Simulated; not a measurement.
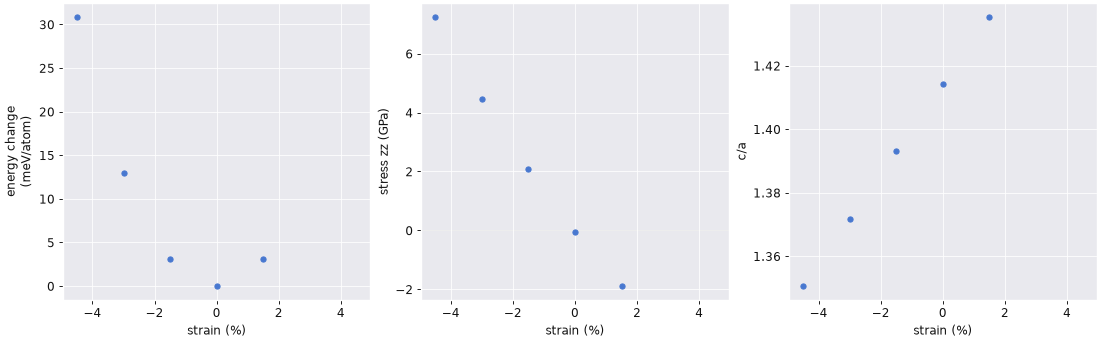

Plotted: energy change, stress zz and c/a against strain for BiTe, space group Fm-3m (No. 225).

Starting cell:
```
CELL_PARAMETERS angstrom
3.19715 3.19715 0.00000
-3.19715 3.19715 0.00000
0.00000 0.00000 6.39431
ATOMIC_POSITIONS crystal
Bi 0.00000 0.00000 0.00000
Bi 0.50000 0.50000 0.50000
Te 0.50000 0.50000 0.00000
Te 0.00000 0.00000 0.50000
```

Computed with an electronic-structure code: energy, stress and cell of a relaxed crystal along a series of strains, atoms and what the cell freedom names relaxed within the symmetry; stress is positive in compression; plane waves with PAW datasets, Γ-centred k mesh; energies extrapolated to zero smearing. Level: PBEsol, no spin polarisation.

- wave cutoff: 420 eV
- k mesh: 12×12×8
- occupations: Gaussian
- smearing width: 0.1 eV
- strain kind: stretch along c with a and b held
- cell freedom: cell held, only c stretched

The points at strain 3.0 % and 4.5 % are left out of the plot. What values does the calculation give there?

```json
{"strain (%)": "3.0", "energy change (meV/atom)": "11.50", "stress zz (GPa)": "-3.37", "c/a": "1.4566"}
{"strain (%)": "4.5", "energy change (meV/atom)": "23.77", "stress zz (GPa)": "-4.39", "c/a": "1.4779"}
```

Time and hardware: 7 timed runs behind this (PBEsol single point; inputs of 4 atoms) took 26 to 76 s of wall time each (median 64 s), on one thread of Intel Xeon Platinum 8375C (Ice Lake) or Intel Xeon at 2.5 GHz (Skylake/Cascade Lake). The hosts were shared with other jobs. The program was a development build.
